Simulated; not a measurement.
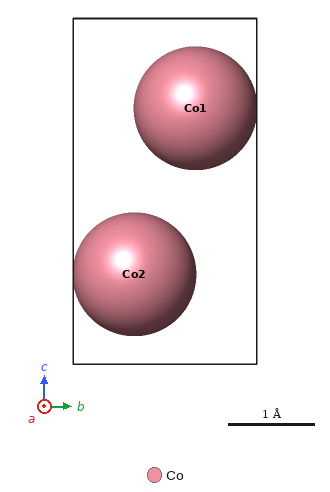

Figure 1. The input geometry of the first run (spheres-only view of the cell of the calculation, along the a axis; atoms are numbered from 1 in the order of the input). An atom can appear more than once, as a periodic image.

## Two runs on Co

System: Co (P-3m1, 2 atoms in the cell).
Method of the first run: Kohn-Sham DFT of a periodic cell, BLYP, built-in PAW, spin-polarised.

The structure derives from a Materials Project entry. Text and figures count atoms from 1; the logs count them from 0 in places.

## The input, the first run
```yaml
crystal:
  lattice:
    - [2.4873648738, 0.0, 0.0]
    - [-1.2436824369, 2.1541211692, 0.0]
    - [0.0, 0.0, 4.0632895034]
  atoms:
    - { symbol: Co, position: [0.3333333333, 0.6666666667, 0.740139], spin: 2.0 }
    - { symbol: Co, position: [0.6666666667, 0.3333333333, 0.259861], spin: 2.0 }
hamiltonian:
  xc: blyp
  pseudopotentials: { kind: paw }
magnetization:
  spin_polarized: true
kpoints:
  mp_grid: { grid: [12, 12, 7] }
scf:
  occupations: { method: fermi_dirac, width: 0.05 }
output:
  forces: true
  stress: true
  eigenvalues: true
relax:
  f_tol: 0.01
  max_steps: 40
  cell: { stress_tol: 0.05 }
```

Launched with:
```bash
dft run input.yaml --threads 2 --pin off --max-ram 5632MiB --backend cpu --events-out ev --progress --plain --runs-dir out
```

Hardware: 2 threads of Intel Xeon @ 2.50GHz (Skylake/Cascade Lake), 189 GiB of memory available, shared host.

## Output, shortened to warnings, some set-up lines, iterations and results (the first run)
```
Basis set: ecut = 420 eV, 391 PW (Γ), exchange–correlation on 36×36×60 points (8 copies of the dense FFT grid, shifted against one another)
Symmetry: 12 space group operations
k-points: 112 of 1008
Initial density: superposition of atomic densities (chi_scale 0.1, normalization cell)
[...]
SCF iter   1: F=—  HF=-10267.182375 eV  |F-HF|=—  |Δ(HF+E_count)|=         —  Δρ=7.75e-2 (↑3.31e-2 ↓7.75e-2)  dr2=1.48e0  dr2_m=1.24e-1  M=3.581 μB ∫|m|=3.755 μB  β_m=0.30  …
SCF iter   2: F=—  HF=-10266.911754 eV  |F-HF|=—  |Δ(HF+E_count)|=   2.71e-1  Δρ=2.77e-2 (↑1.40e-2 ↓2.77e-2)  dr2=9.02e-2  dr2_m=7.51e-2  M=3.548 μB ∫|m|=3.754 μB  β_m=0.35  …
SCF iter   3: F=—  HF=-10267.620192 eV  |F-HF|=—  |Δ(HF+E_count)|=         —  Δρ=1.10e-2 (↑1.10e-2 ↓1.07e-2)  dr2=1.93e-2  dr2_m=1.31e-2  M=3.396 μB ∫|m|=3.626 μB  β_m=0.35  …
SCF iter   4: F=—  HF=-10268.014903 eV  |F-HF|=—  |Δ(HF+E_count)|=   3.95e-1  Δρ=1.02e-2 (↑6.81e-3 ↓1.02e-2)  dr2=1.29e-2  dr2_m=9.75e-3  M=3.341 μB ∫|m|=3.589 μB  β_m=0.67  …
SCF iter   5: F=—  HF=-10268.423540 eV  |F-HF|=—  |Δ(HF+E_count)|=   4.09e-1  Δρ=8.86e-3 (↑3.18e-3 ↓8.86e-3)  dr2=1.19e-2  dr2_m=5.24e-3  M=3.254 μB ∫|m|=3.530 μB  β_m=0.51  …
[... 81 lines ...]
SCF iter   6: F=—  HF=-10268.525603 eV  |F-HF|=—  |Δ(HF+E_count)|=  7.19e-10  Δρ=3.81e-7 (↑3.81e-7 ↓6.37e-8)  dr2=2.03e-11  dr2_m=5.89e-12  M=3.270 μB ∫|m|=3.574 μB  β_m=0.87 …
SCF iter   7: F=—  HF=-10268.525603 eV  |F-HF|=—  |Δ(HF+E_count)|=  7.28e-12  Δρ=1.44e-7 (↑1.40e-7 ↓1.44e-7)  dr2=1.03e-11  dr2_m=7.29e-14  M=3.270 μB ∫|m|=3.574 μB  β_m=0.85 …
SCF iter   8: F=-10268.525603 eV  HF=-10268.525603 eV  |F-HF|=0.00e0  |Δ(HF+E_count)|=  7.28e-12  Δρ=3.83e-8 (↑1.34e-8 ↓3.83e-8)  dr2=3.87e-13  dr2_m=4.14e-14  M=3.270 μB …
SCF 9 converged in 8 iterations: F = -10268.525603 eV  dr2 = 3.87e-13
relax step   9: F+E_penalty+E_count = -10268.52560267 eV  Δ(F+E_penalty+E_count) = -1.801e-5 eV  max|allowed force component| = 9.071e-5 eV/Å  Δτ_max = 0.0000 Å  P = +0.013 …
basis re-selected at this cell: Δ(F+E_penalty+E_count) = -1.801e-5 eV, ΔP = -0.000 GPa vs the last step (what re-selecting the basis moved, of the pressure what is left beyond the Pulay correction that the steps carried, after the strain that the cell walked since its last selection, with what the …
SCF converged after 8 iterations
Magnetization: 3.2703 μB (18.6352 up, 15.3648 down)
Absolute magnetization: 3.5746 μB (∫|ρ↑−ρ↓|, with the PAW one-centre terms)
Spin contamination: 0.0548 ħ² per cell (⟨S²⟩ above its minimum at these occupations)
Per-site moments (μB) at R_I (Å): [(1.7051438647300698, 1.036039021686754), (1.7051438647300696, 1.036039021686754)]
Free energy (F): -10268.525603 eV
Harris-Foulkes:  -10268.525603 eV  (|F-HF|=0.00e0)
Internal energy: -10268.509652 eV  (E = F + TS)
E sigma→0 (E₀):  -10268.517627 eV
Entropy (-TS):   -0.015951 eV (-7.975 meV/atom)
Fermi energy:    18.095935 eV
--- Per-component energies (eV) ---
  E_band       = -502.605313
  E_kinetic    = 906.282127
  E_local      = -5807.412718  (includes V_loc(G=0)·N_el)
  E_nonlocal   = 908.251039
  E_hartree    = 2436.682569
  E_xc         = -314.038248
  E_vxc        = -403.847392  (∫ρ·V_xc dr)
  E_paw        = -3053.052887  (= ΣΔE_a)
  E_vpaw       = -979.243708  (= ΣTr[D̂ρ^β])
  E_aug_tail   = 0.000140  (compensation charges beyond the density's cutoff)
  E_ewald      = -5345.235854
  E_core_change = 0.014181  (= ΣΔE_core)
  E_smearing   = -0.015951  (= −TS)
  E_closure    = -0.000000  (closes the sum)
  Σ components = -10268.525603   (vs F -10268.525603, Δ=0.00e0)
--- Forces (eV/Å), atoms counted from 1 ---
  atom   1  Co     0.00000000    -0.00000000     0.00009071
  atom   2  Co    -0.00000000     0.00000000    -0.00009071
  max |Σ_I F_I| component: 9.25e-18 eV/Å
--- Stress (GPa, compression-positive) ---
        0.015843      -0.000000       0.000000
       -0.000000       0.015843      -0.000000
        0.000000      -0.000000       0.007245
  P = ⅓ Tr σ = 0.0130 GPa (0.130 kbar)
--- Relaxed structure (7 steps of the walk, 7 accepted, 2 SCFs on fresh bases) ---
  F+E_penalty+E_count = -10268.52560267 eV   max|allowed force component| = 9.071e-5 eV/Å   (the final SCF, on the basis selected at the relaxed cell)
  cell:  # Å, volume = 22.7352 Å³
    - [2.5362253229117844, 1.4868584039622762e-33, 4.429541517659514e-18]
[...]
```

For the second run the input was changed thus:
```diff
+  dispersion: d4
```

How does the second run compare with the first run?

The total energies belong to different models, so their difference says nothing on which is more stable or more accurate. The net moment of the cell goes from 3.27 to 3.16 μB. The volume per atom goes from 11.37 to 10.71 Å³. The SCF takes 68 iterations over all geometry steps against 73.

## Output, shortened to warnings, some set-up lines, iterations and results (the second run)
```
Basis set: ecut = 420 eV, 391 PW (Γ), exchange–correlation on 36×36×60 points (8 copies of the dense FFT grid, shifted against one another)
Symmetry: 12 space group operations
k-points: 112 of 1008
Initial density: superposition of atomic densities (chi_scale 0.1, normalization cell)
[...]
SCF iter   1: F=—  HF=-10268.834048 eV  |F-HF|=—  |Δ(HF+E_count)|=         —  Δρ=7.75e-2 (↑3.31e-2 ↓7.75e-2)  dr2=1.48e0  dr2_m=1.24e-1  M=3.581 μB ∫|m|=3.755 μB  β_m=0.30  …
SCF iter   2: F=—  HF=-10268.563428 eV  |F-HF|=—  |Δ(HF+E_count)|=   2.71e-1  Δρ=2.77e-2 (↑1.40e-2 ↓2.77e-2)  dr2=9.02e-2  dr2_m=7.51e-2  M=3.548 μB ∫|m|=3.754 μB  β_m=0.35  …
SCF iter   3: F=—  HF=-10269.271866 eV  |F-HF|=—  |Δ(HF+E_count)|=         —  Δρ=1.10e-2 (↑1.10e-2 ↓1.07e-2)  dr2=1.93e-2  dr2_m=1.31e-2  M=3.396 μB ∫|m|=3.626 μB  β_m=0.35  …
SCF iter   4: F=—  HF=-10269.666577 eV  |F-HF|=—  |Δ(HF+E_count)|=   3.95e-1  Δρ=1.02e-2 (↑6.81e-3 ↓1.02e-2)  dr2=1.29e-2  dr2_m=9.75e-3  M=3.341 μB ∫|m|=3.589 μB  β_m=0.67  …
SCF iter   5: F=—  HF=-10270.075214 eV  |F-HF|=—  |Δ(HF+E_count)|=   4.09e-1  Δρ=8.86e-3 (↑3.18e-3 ↓8.86e-3)  dr2=1.19e-2  dr2_m=5.24e-3  M=3.254 μB ∫|m|=3.530 μB  β_m=0.51  …
[... 76 lines ...]
SCF iter   6: F=—  HF=-10270.155536 eV  |F-HF|=—  |Δ(HF+E_count)|=  4.73e-11  Δρ=1.94e-7 (↑1.62e-7 ↓1.94e-7)  dr2=2.20e-11  dr2_m=1.88e-13  M=3.157 μB ∫|m|=3.435 μB  β_m=0.65 …
SCF iter   7: F=—  HF=-10270.155536 eV  |F-HF|=—  |Δ(HF+E_count)|=  3.64e-12  Δρ=1.10e-7 (↑8.91e-8 ↓1.10e-7)  dr2=4.45e-12  dr2_m=6.73e-14  M=3.157 μB ∫|m|=3.435 μB  β_m=0.61 …
SCF iter   8: F=-10270.155536 eV  HF=-10270.155536 eV  |F-HF|=0.00e0  |Δ(HF+E_count)|=  1.82e-12  Δρ=1.91e-8 (↑1.77e-8 ↓1.91e-8)  dr2=1.48e-13  dr2_m=2.28e-15  M=3.157 μB …
SCF 9 converged in 8 iterations: F = -10270.155536 eV  dr2 = 1.48e-13
relax step   9: F+E_penalty+E_count = -10270.15553574 eV  Δ(F+E_penalty+E_count) = +1.429e-5 eV  max|allowed force component| = 6.416e-5 eV/Å  Δτ_max = 0.0000 Å  P = +0.000 …
basis re-selected at this cell: Δ(F+E_penalty+E_count) = +1.429e-5 eV, ΔP = -0.000 GPa vs the last step (what re-selecting the basis moved, of the pressure what is left beyond the Pulay correction that the steps carried, after the strain that the cell walked since its last selection, with what the …
SCF converged after 8 iterations
Magnetization: 3.1569 μB (18.5784 up, 15.4216 down)
Absolute magnetization: 3.4364 μB (∫|ρ↑−ρ↓|, with the PAW one-centre terms)
Spin contamination: 0.0477 ħ² per cell (⟨S²⟩ above its minimum at these occupations)
Per-site moments (μB) at R_I (Å): [(1.6430462905590075, 1.016160831944349), (1.6430462905590075, 1.016160831944349)]
Free energy (F): -10270.155536 eV
Harris-Foulkes:  -10270.155536 eV  (|F-HF|=0.00e0)
Internal energy: -10270.139550 eV  (E = F + TS)
E sigma→0 (E₀):  -10270.147543 eV
Entropy (-TS):   -0.015986 eV (-7.993 meV/atom)
Fermi energy:    19.398262 eV
--- Per-component energies (eV) ---
  E_band       = -460.710423
  E_kinetic    = 909.761687
  E_local      = -5639.159625  (includes V_loc(G=0)·N_el)
  E_nonlocal   = 908.248177
  E_hartree    = 2373.108512
  E_xc         = -315.223825
  E_vxc        = -405.474970  (∫ρ·V_xc dr)
  E_paw        = -3053.548330  (= ΣΔE_a)
  E_vpaw       = -980.302790  (= ΣTr[D̂ρ^β])
  E_aug_tail   = 0.000112  (compensation charges beyond the density's cutoff)
  E_ewald      = -5451.662463
  E_disp       = -1.677975  (pairwise vdW)
  E_core_change = 0.014181  (= ΣΔE_core)
  E_smearing   = -0.015986  (= −TS)
  E_closure    = -0.000000  (closes the sum)
  Σ components = -10270.155536   (vs F -10270.155536, Δ=0.00e0)
--- Forces (eV/Å), atoms counted from 1 ---
  atom   1  Co    -0.00000000    -0.00000000     0.00006416
  atom   2  Co     0.00000000     0.00000000    -0.00006416
  max |Σ_I F_I| component: 4.63e-18 eV/Å
--- Stress (GPa, compression-positive) ---
        0.000193       0.000000      -0.000000
        0.000000       0.000193      -0.000000
       -0.000000      -0.000000      -0.000379
  P = ⅓ Tr σ = 0.0000 GPa (0.000 kbar)
--- Relaxed structure (7 steps of the walk, 7 accepted, 2 SCFs on fresh bases) ---
  F+E_penalty+E_count = -10270.15553574 eV   max|allowed force component| = 6.416e-5 eV/Å   (the final SCF, on the basis selected at the relaxed cell)
  cell:  # Å, volume = 21.4298 Å³
[...]
```

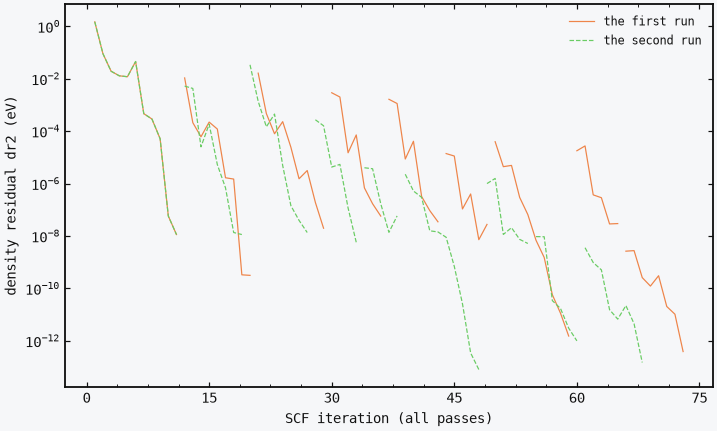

Figure 2. Convergence of the two runs: density residual dr2 against the SCF iteration. A break in a curve parts two SCF passes. The first run takes 73 iterations in all, and the second run takes 68.

## The two runs side by side

| quantity | the first run | the second run |
| --- | --- | --- |
| outcome | converged | converged |
| free energy per atom (eV) | −5134.2628 | −5135.0778 |
| energy per atom, smearing taken to zero (eV) | −5134.2588 | −5135.0738 |
| gap on the mesh (eV) | 0.00 | 0.00 |
| net moment of the cell (μB) | 3.27 | 3.16 |
| absolute moment of the cell (μB) | 3.57 | 3.44 |
| pressure (GPa) | 0.01 | 0.00 |
| volume per atom (Å³) | 11.37 | 10.71 |
| largest force (eV/Å) | 0.000 | 0.000 |
| SCF iterations | 73 | 68 |
| irreducible k-points | 112 | 112 |
| wall time (shared host) | 73 s | 79 s |

For both runs: Points of doubt noted for this run: forces on files of another functional.
